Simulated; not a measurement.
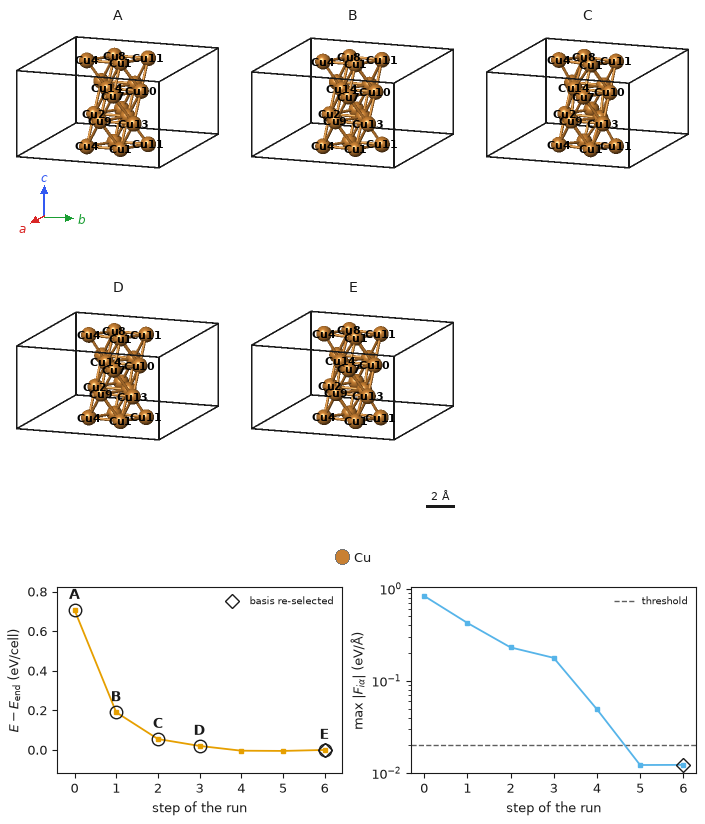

Frames of a relaxation of a wire of composition Cu, marked on the history of the run. Style: ball-and-stick. Shown: the cell of the calculation, with the vacuum cut short, slightly off an axis.

Case: wire along [1 1 1], 14 atoms a period.

Level of theory: DFT PBE, scalar-relativistic, plane waves, PAW. (plane-wave cutoff 420 eV; k-point mesh 1 × 1 × 9; occupations gaussian; smearing width 0.05 eV; no spin polarisation; cell relaxed at fixed a, b, alpha, beta, gamma; force threshold 0.02 eV/Å; at most 45 steps)

Describe the path.

Answer. The largest moves relative to the centre of the atoms, 0.19 Å, are those of Cu atoms. Along the periodic axis the drawn cell goes c 6.287 → 6.104 Å (−2.9 %). Some distances before and after: Cu–Cu 2.567 → 2.392 Å, Cu–Cu 2.567 → 2.733 Å, Cu–Cu 2.567 → 2.712 Å, Cu–Cu 2.567 → 2.435 Å. Among the angles between lasting bonds that change: Cu–Cu–Cu 60.0° → 66.9°, Cu–Cu–Cu 120.0° → 124.6°, Cu–Cu–Cu 90.0° → 94.6°. After 5 accepted moves (6 points after the start) the energy has fallen by 0.707 eV per cell of the calculation. The largest force component goes from 0.84 to 0.012 eV/Å. At 1 point the geometry stayed and the basis and grid were re-selected for the new cell (energy shift of 4.8 meV per cell of the calculation at most each time). Cost: 2.9 min on 4 threads of Arm Neoverse V2, with other jobs on the host, peak memory 3.4 GiB. Energy changes below include the shifts from bases selected anew. From step 0 to 1: Cu atoms move most (0.09 Å), energy −0.517 eV per cell of the calculation. From step 1 to 2: Cu atoms move most (0.20 Å), energy −0.135 eV per cell of the calculation. From step 2 to 3: Cu atoms move most (0.14 Å), energy −35.1 meV per cell of the calculation. From step 3 to 6: Cu atoms move most (0.05 Å), energy −20.4 meV per cell of the calculation.

```csv
step,"E − E(0), meV/atom","largest force component, eV/Å",note
0,0.00,0.8357,
1,-36.93,0.4260,
2,-46.57,0.2311,
3,-49.07,0.1779,
4,-50.79,0.0493,
5,-50.88,0.0122,
6,-50.53,0.0123,"same geometry, new basis"
```

Limits of the set-up: the k-point mesh may be coarse for a cell with partly filled bands.
